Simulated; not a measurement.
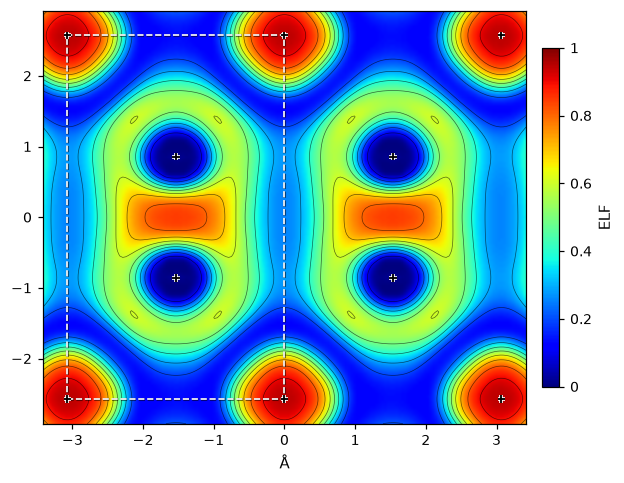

The electron localisation function on a plane through atoms (crosses mark nuclei in the plane).

All numbers below come from Kohn-Sham DFT of a periodic cell, PBEsol, built-in PAW.

Candidates:
A. CrB2, a = 2.97 Å, b = 2.97 Å, c = 3.07 Å, α = 90.00°, β = 90.00°, γ = 120.00°. Space group P6/mmm; computed pressure about −11 GPa in this cell; spin-polarised.
B. P, a = 3.34 Å, b = 11.07 Å, c = 4.60 Å, α = 90.00°, β = 90.00°, γ = 90.00°. Space group Cmce; a cell that goes back to a database of computed crystals (as listed there, or changed since), not necessarily the ambient phase; computed pressure about −3 GPa in this cell.
C. Pd, a = 2.74 Å, b = 2.77 Å, c = 3.89 Å, α = 90.00°, β = 90.00°, γ = 90.00°. Space group Immm; computed pressure about −3 GPa in this cell.

Which candidate gave the map?

Candidate A: CrB2 on the (110) plane of the conventional cell, which holds Cr and B. B–B (1.71 Å): the ELF peaks at about 0.85 between the atoms. Cr–B (2.30 Å): the ELF peaks at about 0.60 in the valence shell of B, 0.8 Å from its nucleus, and is about 0.25 at the midpoint (no localised pair shows between them).

Wall times: PBEsol band structure, 2.6 s on 2 threads; PBEsol single point (2 runs, 3 to 4 atoms), 3.9 to 7.7 s each on 1 to 2 threads. They ran on various Arm Neoverse and Intel Xeon processors. Each time covers all that its run computed. The hosts were shared, and the program was a development build.
